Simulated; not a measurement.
**Single-point calculation of ZrO$_{2}$**

ZrO$_{2}$ (3 atoms in the cell), computed with DFT, PBEsol, plane waves, PAW, no spin polarisation.

The structure derives from an entry of the Crystallography Open Database. Figures and captions count atoms from 1; the log counts them from 0 in places.

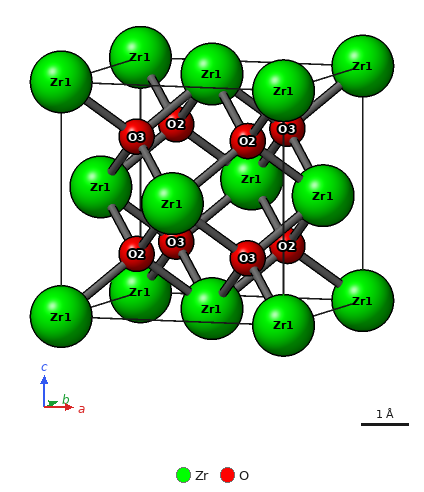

Figure 1. The input geometry (ball-and-stick view of the cell 4 times as large as that of the calculation, set on its symmetry axes, seen slightly off an axis; atoms are numbered from 1 in the order of the input). Near neighbours in the crystal (not all of them lie inside the picture): Zr has 8 O at 2.19 Å; O has 4 Zr at 2.19 Å.

Input:
```yaml
crystal:
  lattice:
    - [0.0, 2.5255273339, 2.5255273339]
    - [2.5255273339, 0.0, 2.5255273339]
    - [2.5255273339, 2.5255273339, 0.0]
  atoms:
    - { symbol: Zr, position: [0.0, 0.0, 0.0] }
    - { symbol: O, position: [0.25, 0.25, 0.25] }
    - { symbol: O, position: [0.75, 0.75, 0.75] }
basis:
  ecutwfc: "800 eV"
kpoints:
  mp_grid: { grid: [8, 8, 8] }
hamiltonian:
  xc: pbesol
scf:
  occupations: { method: fixed }
output:
  forces: true
  eigenvalues: true
  stress: true
```

Launch command:
```bash
dft run input.yaml --threads 1 --pin off --max-ram 3072MiB --backend cpu --events-out ev --progress --plain --runs-dir out
```

Log:
```
Engine: dft, x86_64-unknown-linux-gnu
Pseudopotentials: kind: paw
Pseudopotential: Zr, paw, valence charge 12, recommended cutoff 420 eV (normal), Zr.paw
Pseudopotential: O, paw, valence charge 6, recommended cutoff 420 eV (normal), O.paw
Functional definition: PBEsol
  exchange = pbesol_x
  correlation = pbesol_c
Crystal: 3 atoms, lattice volume = 32.217 Å³
Basis set: ecut = 800 eV, 1639 PW (Γ), exchange–correlation on 72×72×72 points (8 copies of the dense FFT grid, shifted against one another)
Bands: 16, of which v1, the nominal top of the filled ones, is band 12 counted from 1 (11 counted from 0)
Symmetry: 48 space group operations
Space group: Fm-3m (ITA 225), of the structure as read, at distance tolerance 3.2e-5 Å
k-points: 29 of 512
Non-local potential: Zr, projectors of the file, l = 0: 3, l = 1: 2, l = 2: 2, l = 3: 2
Non-local potential: O, projectors of the file, l = 0: 2, l = 1: 2, l = 2: 1
PAW form: soft (Blöchl's): semilocal exchange-correlation on the pseudo side does not see the compensation charge
PAW frozen core: Zr, regenerated for the run's functional, and the local potential with it (the file was generated under x = pbe(κ = 0.804, μ = 0.2195149727645171), c = pbe(β = 0.06672455060314922))
PAW frozen core: O, regenerated for the run's functional, and the local potential with it (the file was generated under x = pbe(κ = 0.804, μ = 0.2195149727645171), c = pbe(β = 0.06672455060314922))
PAW one-centre angular grid: Zr, 590 points (default); XC on 64 Gauss nodes
PAW one-centre angular grid: O, 110 points (default); XC on 64 Gauss nodes
Initial density: superposition of atomic densities (neutral atoms: chi_scale 0, normalization atom), corrected by the library's trained network
Initial wavefunctions: pseudopotential atomic-orbital guess
Functional: x = pbesol(κ = 0.804, μ = 0.12345679012345678), c = pbesol(β = 0.046)
SCF iter   1: F=—  HF=-5255.657941 eV  |F-HF|=—  |Δ(HF+E_count)|=         —  Δρ=1.63e-2  dr2=6.92e-2  ethr=1.77e-3  ⟨swp⟩=4.0  Hψ=2044  notcnv=0  defer=58
preconditioner: auto → none  [insulator: Δε(μ)=3.147 eV  Ē_g=17.284 eV  n_scr=14 (ndim 8)  ℏωp=30.7 eV  f_vac=0.023  ε∞_Penn≈4.2]
SCF iter   2: F=—  HF=-5255.648961 eV  |F-HF|=—  |Δ(HF+E_count)|=   8.98e-3  Δρ=1.11e-2  dr2=3.37e-2  ethr=2.88e-4  ⟨swp⟩=2.0  Hψ=967  notcnv=0  defer=58
SCF iter   3: F=—  HF=-5255.640042 eV  |F-HF|=—  |Δ(HF+E_count)|=   8.92e-3  Δρ=1.44e-3  dr2=4.24e-4  ethr=1.41e-4  ⟨swp⟩=2.0  Hψ=702  notcnv=0  defer=58
SCF iter   4: F=—  HF=-5255.639982 eV  |F-HF|=—  |Δ(HF+E_count)|=   6.01e-5  Δρ=3.77e-4  dr2=1.54e-5  ethr=1.77e-6  ⟨swp⟩=2.0  Hψ=866  notcnv=0  defer=58
SCF iter   5: F=—  HF=-5255.639988 eV  |F-HF|=—  |Δ(HF+E_count)|=   6.37e-6  Δρ=4.86e-5  dr2=8.47e-7  ethr=6.42e-8  ⟨swp⟩=2.7  Hψ=825  notcnv=0
SCF iter   6: F=-5255.639988 eV  HF=-5255.639988 eV  |F-HF|=1.05e-9  |Δ(HF+E_count)|=   2.21e-7  Δρ=5.53e-6  dr2=5.24e-9  ethr=4.17e-10  ⟨swp⟩=7.0  Hψ=2402  notcnv=0
SCF 1 converged in 6 iterations: F = -5255.639988 eV  dr2 = 5.24e-9
  greatest PAW one-centre occupation: 0.996 electrons in one spin orbital (limit 2), on the Zr atom at site 0 (counted from 0), in its partial waves of l = 0
```

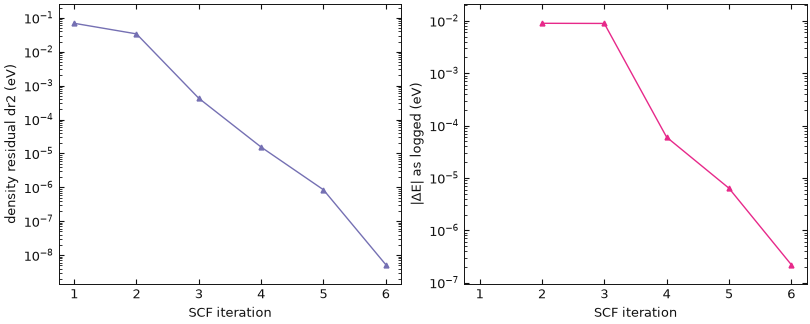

Figure 2. Convergence of the self-consistent field: density residual dr2 and size of the energy change against the SCF iteration. The residual falls at every step.

```
SCF converged after 6 iterations
Free energy (F): -5255.639988 eV
Harris-Foulkes:  -5255.639988 eV  (|F-HF|=1.05e-9)
Internal energy: -5255.639988 eV  (E = F + TS)
E sigma→0 (E₀):  -5255.639988 eV
Fermi energy:    12.393633 eV
--- Per-component energies (eV) ---
  E_band       = -54.455247
  E_kinetic    = 687.691540
  E_local      = -1120.419705  (includes V_loc(G=0)·N_el)
  E_nonlocal   = 173.702322
  E_hartree    = 368.553587
  E_xc         = -309.109688
  E_vxc        = -381.232872  (∫ρ·V_xc dr)
  E_paw        = -3203.620388  (= ΣΔE_a)
  E_vpaw       = -151.304450  (= ΣTr[D̂ρ^β])
  E_aug_tail   = 0.000326  (compensation charges beyond the density's cutoff)
  E_ewald      = -1852.674278
  E_core_change = 0.236296  (= ΣΔE_core)
  E_smearing   = -0.000000  (= −TS)
  E_closure    = 0.000000  (closes the sum)
  Σ components = -5255.639988   (vs F -5255.639988, Δ=0.00e0)
--- Forces (eV/Å), atoms counted from 1 ---
  atom   1  Zr    -0.00000000     0.00000000     0.00000000
  atom   2  O      0.00000000    -0.00000000     0.00000000
  atom   3  O     -0.00000000     0.00000000     0.00000000
  max |Σ_I F_I| component: 4.63e-18 eV/Å
--- Stress (GPa, compression-positive) ---
        1.987031       0.000000       0.000000
        0.000000       1.987031      -0.000000
        0.000000       0.000000       1.987031
  P = ⅓ Tr σ = 1.9870 GPa (19.870 kbar)
--- Band table (eV; the first three rows and the last of 29) ---
  k-point 0: bands = ["-35.4477", "-13.3085", "-13.3085", "-13.3085", "-5.8594", "-3.1576", "6.9743", "6.9743", "6.9743", "11.8445", "11.8445", "11.8445", "15.7426", "15.7426", "18.9348", "22.0705"]
  k-point 1: bands = ["-35.4398", "-13.4371", "-13.3203", "-13.3203", "-5.6218", "-3.3266", "7.1304", "7.1304", "7.4170", "11.4671", "11.5495", "11.5495", "16.0510", "16.0510", "19.4111", "21.5101"]
  k-point 2: bands = ["-35.4205", "-13.7239", "-13.3485", "-13.3485", "-5.1210", "-3.6172", "7.5115", "7.5115", "8.4504", "10.7195", "11.0427", "11.0427", "16.4904", "16.4904", "19.2813", "21.3742"]
  k-point 28: bands = ["-35.3752", "-13.8420", "-13.8420", "-13.5118", "-3.9838", "-3.9838", "7.4812", "7.5821", "9.9519", "9.9519", "10.9750", "12.1836", "16.8762", "17.0427", "18.8759", "18.8759"]
```

Key numbers:

- outcome: converged
- space group (tolerance 0.01 Å): Fm-3m (225)
- electrons treated: 24
- free energy: −5255.6400 eV
- Fermi energy: 12.394 eV
- gap on the k-point mesh: 3.35 eV
- pressure: 1.99 GPa
- largest force (length of the vector): under 0.001 eV/Å
- hardware: 1 thread of Intel Xeon (Sapphire Rapids), 32 GiB of memory available, shared host
- wall time: 2.1 s
- peak memory: 0.41 GiB

Notes:

Settings chosen away from the usual ones: basis.ecutwfc set to 800 eV (from 420).
